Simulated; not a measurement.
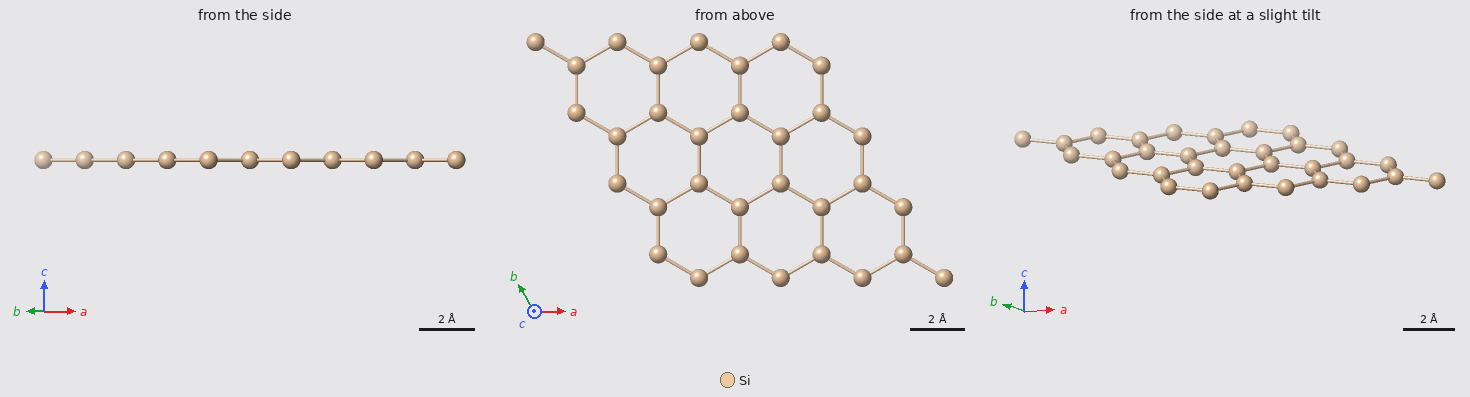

A ball-and-stick picture of a periodic sheet, seen from the side, from above and from the side at a slight tilt. The surface normal points up in side views; the vacuum is left out. 4×4 cells are drawn in the plane, with atoms at the edges repeated.

The cell holds 2 Si.

Question: What is its extent along the surface normal?

Answer: About 0.0 Å from the lowest to the highest atom.

Question: How are the atoms coordinated and connected?

Answer: Around each Si lie three Si in a trigonal planar arrangement at about 1.8 Å. The contacts within bonding distance build Si layers parallel to the surface.

Starting structure: a structure listed in the Materials Project, with elements exchanged, so it need not be a known form of the compound. The cell was then strained or its atoms displaced on purpose. The program was used for an electronic-structure calculation on it.

At this level of theory the run's own cell isn't at rest (compressed, at 59 GPa), so its distances can differ from those at equilibrium, the more so the softer the solid.

Run time: the PBEsol single point behind this (2 atoms in its input) took 6.8 s of wall time on one thread (processor not recorded). Command: `dft run input.yaml --threads 1 --pin off --max-ram 1331MiB --backend cpu --events-out ev --progress --plain --runs-dir out`. The program was a development build.
